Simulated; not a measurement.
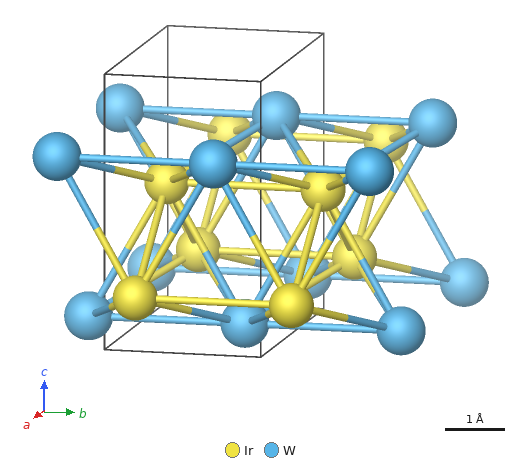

The starting point is a symmetric starting cell of IrW. Style: ball-and-stick. Shown: the cell of the calculation, repeated 2 × 2 × 1 with one cell outlined, slightly off an axis.

All numbers below come from an electronic-structure code, DFT PBEsol, scalar-relativistic, plane waves, PAW. (plane-wave cutoff 420 eV; k-point mesh 10 × 16 × 10; occupations gaussian; smearing width 0.1 eV; no spin polarisation)

Now this is done to it. The cell is strained by +1.3 % along a, −2.7 % along b, −9.7 % along c (volume −11.1 %) and atoms are displaced by up to 0.10 Å (root mean square over those that move 0.09 Å) relative to the cell. No relaxation follows. The starting cell wasn't computed here and needn't be at equilibrium, so the pressure needn't be due to the change alone.

Predict the response.

The pressure is 60.2 GPa (not all of it need come from the change, since the unchanged cell can be under pressure at this level too). The principal stresses (compression positive) are 102.4 GPa along c, 47.5 GPa along b, 30.8 GPa along a. The largest forces, 3 eV/Å, act on 2 W atoms of the calculation's cell. The forces point straight back along the displacements (cosine −0.99). Near-neighbour distances before and after: Ir–W 2.773 → 2.531 to 2.575 Å, W–W 2.745 → 2.576 Å, Ir–Ir 2.745 → 2.601 Å, Ir–Ir 2.760 → 2.684 Å. The space group stays Pmma (No. 51).

Drawn alike, the variant:

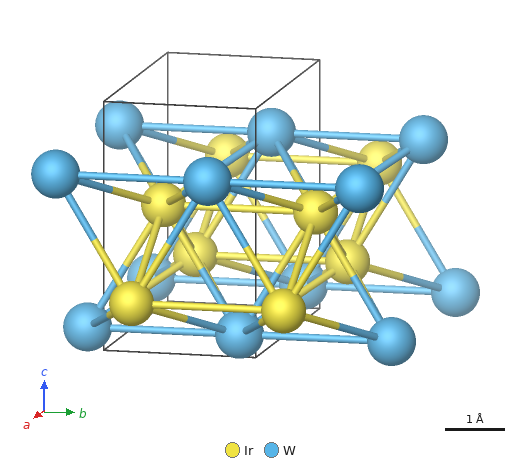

The PBEsol single point behind this (4 atoms in its input) took 13 s of wall time on one thread (processor not recorded). Command: `dft run input.yaml --threads 1 --pin off --max-ram 1331MiB --backend cpu --events-out ev --progress --plain --runs-dir out`. The program was a development build.
